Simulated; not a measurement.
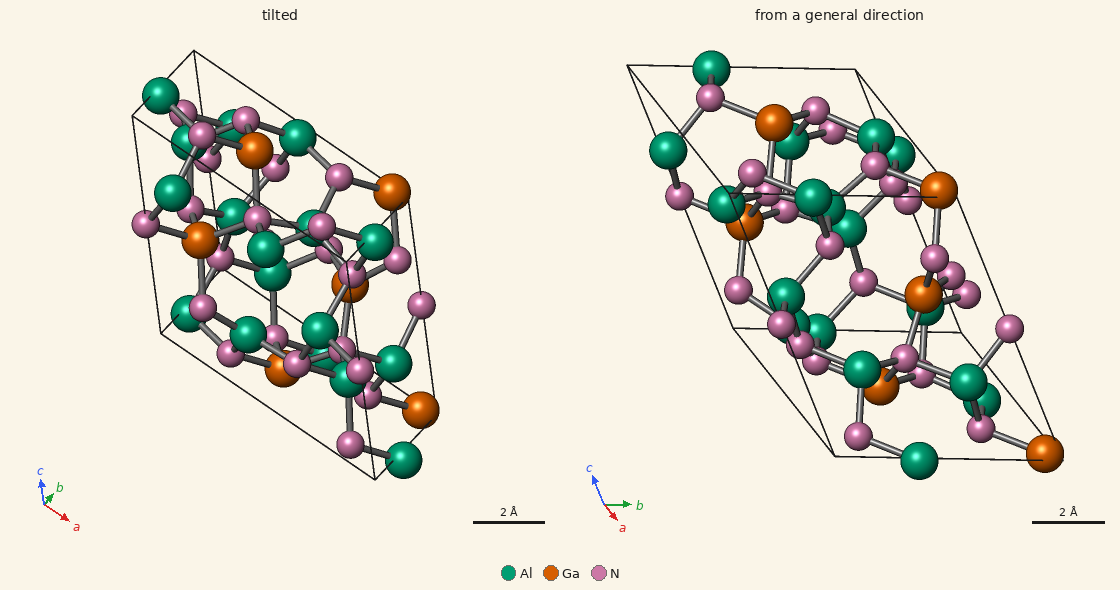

Figure: ball-and-stick view slightly off an axis and from a general direction. The parallelepiped is the supercell. The host is Al$_{3}$GaN$_{4}$, in a cell of 32 sites, and the cell carries a charge of +3.

> What defect is present?

A nitrogen vacancy. Around the empty site lie three Al and one Ga at about 2.3 to 2.4 Å.

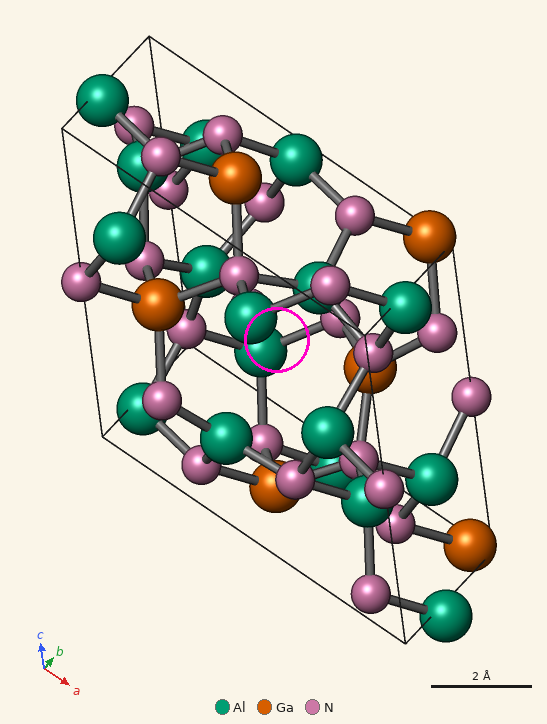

The same cell with a ring at the defect's site.

The atoms were relaxed in the host's cell with the program, DFT PBE, scalar-relativistic, plane waves, PAW.

The PBE relaxation behind this (31 atoms in its input) took 29 s on 4 threads of Arm Neoverse V2, with a peak memory of 0.88 GiB. The machine was shared, so the time is rough. The program was a development build.
